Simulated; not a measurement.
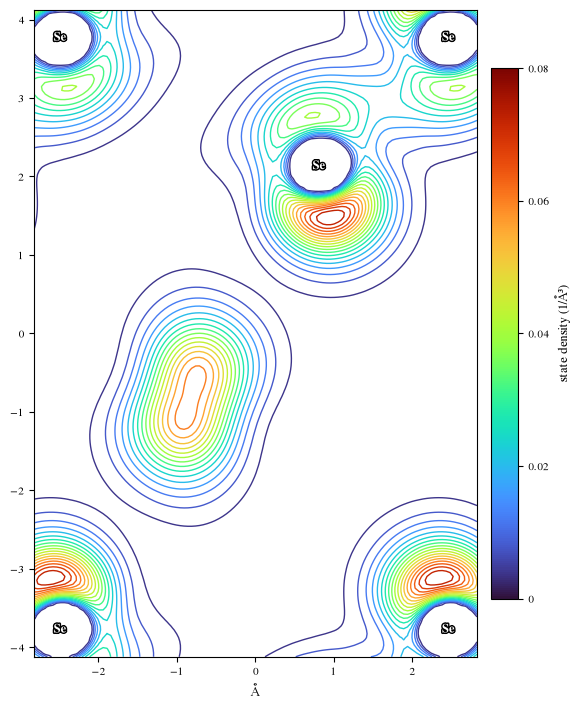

Se. Density of the Kohn–Sham states from −0.6 to 0.0 eV about the valence-band maximum (the top of the valence band), scaled to one electron a cell: a map on the (110) plane of the conventional cell.

Space group P3_221; not relaxed (largest force 0.8 eV/Å); the calculation finds a residual pressure of about 4 GPa at this fixed cell.

Theory: DFT r2SCAN, scalar-relativistic, plane waves, PAW.

In a PAW calculation such maps are meaningful between the atoms, not at the nuclei.

What is the character of these states?

Answer. Löwdin projections on the PAW files' atomic orbitals give Se 4p (95 %).

Timing: of two timed runs behind this (inputs of 3 atoms), the shorter took 77 s of wall time and the longer 1.8 min, on one thread of Arm Neoverse N1. The hosts were shared, so the times are rough. The program was a development build.
